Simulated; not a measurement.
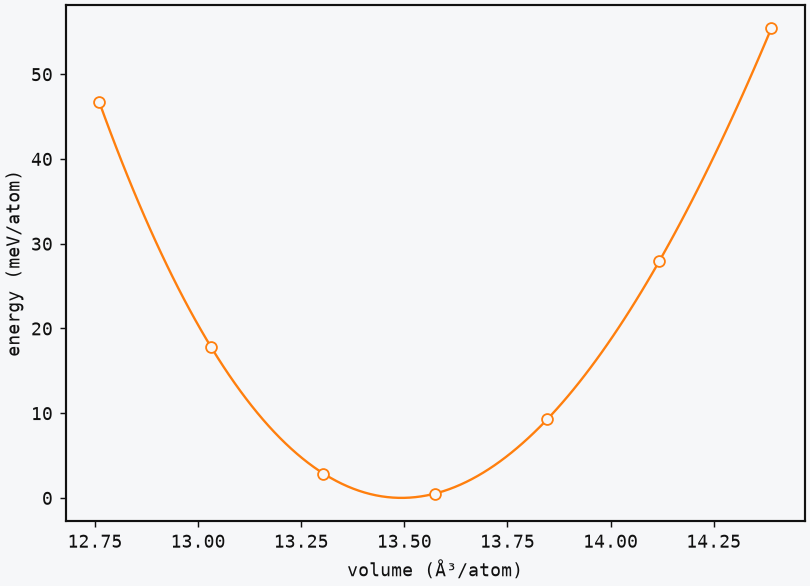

The picture above shows the energy against volume for Ru, space group P6_3/mmc (No. 194).

Cell as given: a = 2.706 Å, b = 2.706 Å, c = 4.282 Å, α = 90.00°, β = 90.00°, γ = 120.00°; 2 atoms.

How it was computed, with an electronic-structure code: plane-wave DFT, no spin polarisation; energies at scaled volumes of the given cell, shape and fractions fixed, counted from the fit's minimum, third-order Birch-Murnaghan fit. Level: r2SCAN.

```csv
setting,value
k mesh,11×11×6
occupations,Fermi–Dirac
smearing width,0.05 eV
potentials,built-in PAW
wave cutoff,500 eV
density cutoff,2000 eV
```

This calculation gives: equilibrium volume 13.49 Å³/atom and bulk modulus 338 GPa.

Now the level changes from r2SCAN to PBE. The second calculation uses wave cutoff 420.0 eV. How do these quantities change?

The equilibrium volume rises from 13.49 to 13.77 Å³/atom (+2.1 %) and the bulk modulus falls from 338 to 312 GPa (−7.7 %).

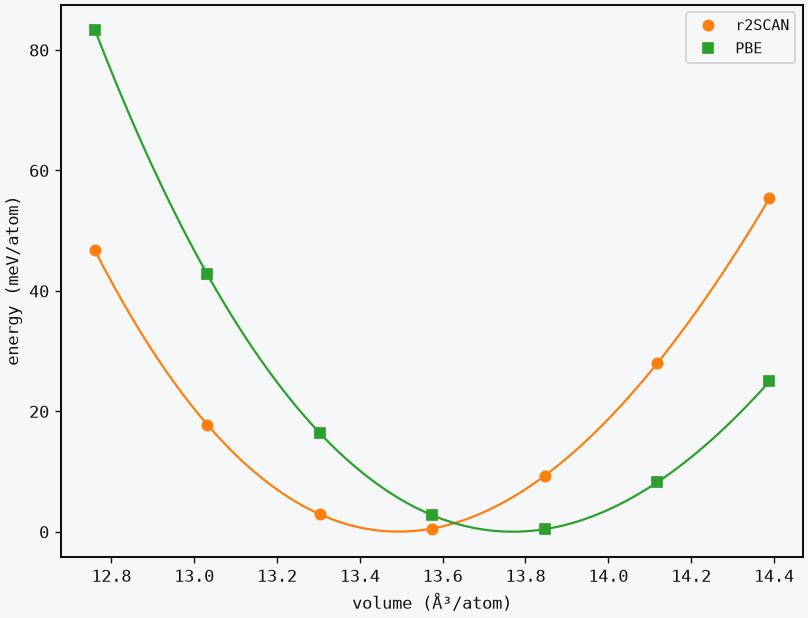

The two results together.

For both, limits of the calculation: the atomic fractions, and in a volume scan the shape, are frozen while scaling, which makes layered, chain and framework solids too stiff.

V0 and the bulk modulus come from third-order Birch–Murnaghan fits.

Wall times with 2 atoms in the input: PBE single point (7 runs), 0.75 to 1.1 s each; r2SCAN single point (7 runs), 1.6 to 2.1 s each; PBE equation of state, 6.2 s; r2SCAN equation of state, 13 s. They ran on 2 threads of Intel Xeon Platinum 8375C (Ice Lake). This isn't a like-for-like benchmark. The hosts were shared, and the program was a development build.
